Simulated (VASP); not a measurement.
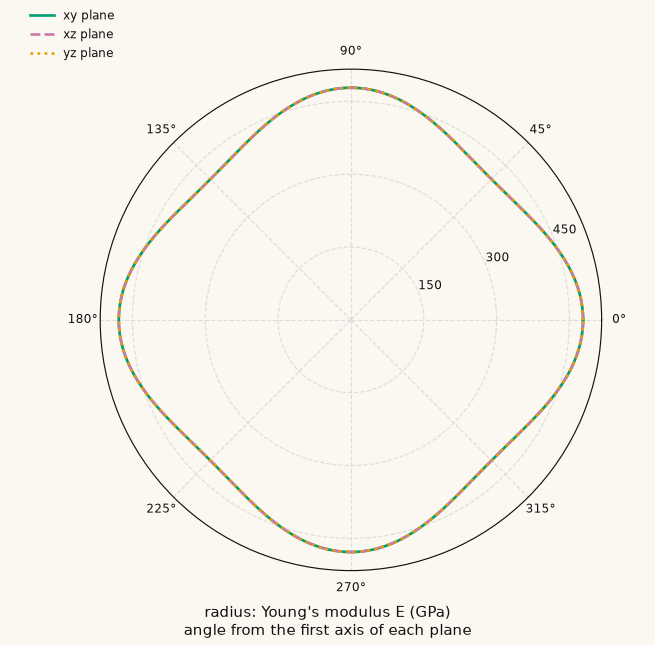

The figure shows the Young's modulus as a function of direction in the xy, xz and yz planes.

Method: plane-wave DFT, no spin polarisation; elastic constants in Voigt order on the axes of the given cell (VASP 6.6.1). Level: LDA.

For which of these solids was it computed?
A. SnTe, Fm-3m (No. 225), 30.4 Å³/atom
B. Cu₃N, Pm-3m (No. 221), 13.0 Å³/atom
C. ZrC, Fm-3m (No. 225), 12.5 Å³/atom

Answer. C, ZrC: E along x, y, z: 478, 478, 478 GPa. The others give: SnTe, E along x, y, z: 146, 146, 146 GPa; Cu₃N, E along x, y, z: 290, 290, 290 GPa.

Cost: 3 timed runs behind this (inputs of 2 to 4 atoms) took 12 to 42 min of wall time each, on one MPI rank of AMD EPYC 9R45 (Zen 5) or Intel Xeon Platinum 8488C (Sapphire Rapids). The hosts were shared with other jobs.
